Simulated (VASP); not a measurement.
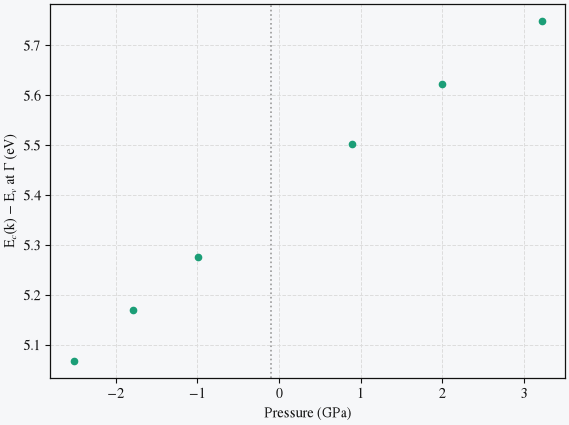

Lowest conduction level at Γ, counted from the valence-band top at Γ. One run is left out (dotted line).

System: MgCl₂, space group R-3m, 3 atoms in the primitive cell. The cell is scaled at fixed shape and fractional positions. At 21.89 Å³/atom, a = 3.596 Å, c = 17.589 Å (hexagonal axes). VASP; PBE, VASP PAW PBE potentials, release 64 (Cl, Mg), no spin polarisation, no spin-orbit coupling, 9×9×9 k mesh, 520 eV cutoff, Fermi-Dirac smearing of 0.05 eV.

| pressure | Γ (eV) | volume (Å³/atom) |
| --- | --- | --- |
| −2.5 GPa | 5.07 | 23.20 |
| −1.8 GPa | 5.17 | 22.76 |
| −1.0 GPa | 5.28 | 22.32 |
| 0.9 GPa | 5.50 | 21.45 |
| 2.0 GPa | 5.62 | 21.01 |
| 3.2 GPa | 5.75 | 20.57 |

Question: What does the missing run, at −0.1 GPa, give?

Answer: A fit through the other points gives 5.39 eV at Γ (a parabola). The run itself gives 5.39 eV, within 0.01 eV of the estimate.

The cell's inner coordinates are idealised or old. LDA, GGA and most meta-GGA functionals understate gaps. A mesh with an odd division misses points of the zone boundary, where a smaller gap can lie.

Wall-clock times with 3 atoms in the input: PBE equation of state (6 runs), 3.3 to 4 min each; PBE single point, 3.7 min. They ran on one MPI rank of Intel Xeon Platinum 8488C (Sapphire Rapids). Launch command: `mpirun -np 1 vasp_std > vasp.out`. The times give a sense of scale, and aren't a controlled comparison. The hosts were shared with other jobs.
